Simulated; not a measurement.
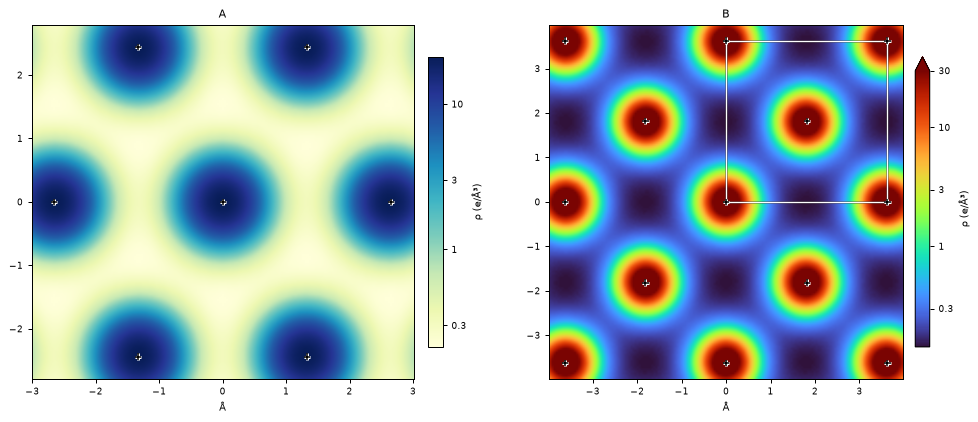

The valence electron density of 2 systems, each on a plane through atoms (crosses mark nuclei in the plane).

Level of theory: DFT PBE, scalar-relativistic, plane waves, PAW.

System 1: Cu, the (100) plane of the conventional cell. Space group Fm-3m; a cell that goes back to a database of computed crystals (as listed there, or changed since), not necessarily the ambient phase; computed without spin polarisation.

System 2: Ag, the (011̄) plane of the conventional cell. Space group I4/mmm; changed on purpose from its base cell (strain -0.080 along x and y, +0.000 along z, atoms carried along); computed pressure about 36 GPa in this cell; computed without spin polarisation.

**Which map belongs to which system?**

Panel A is system 2, Ag: the plane holds Ag. Ag–Ag (2.66 Å): ρ at the midpoint is about 0.33 e/Å³. Panel B is system 1, Cu: the plane holds Cu. Cu–Cu (2.57 Å): ρ is about 0.26 e/Å³ halfway.

Wall times: PBE cell relaxation, 1.5 s on 8 threads of AMD EPYC 9R45 (Zen 5); PBE single point, 16 s on one thread of Arm Neoverse N1. This isn't a like-for-like benchmark. The hosts were shared, and the program was a development build.
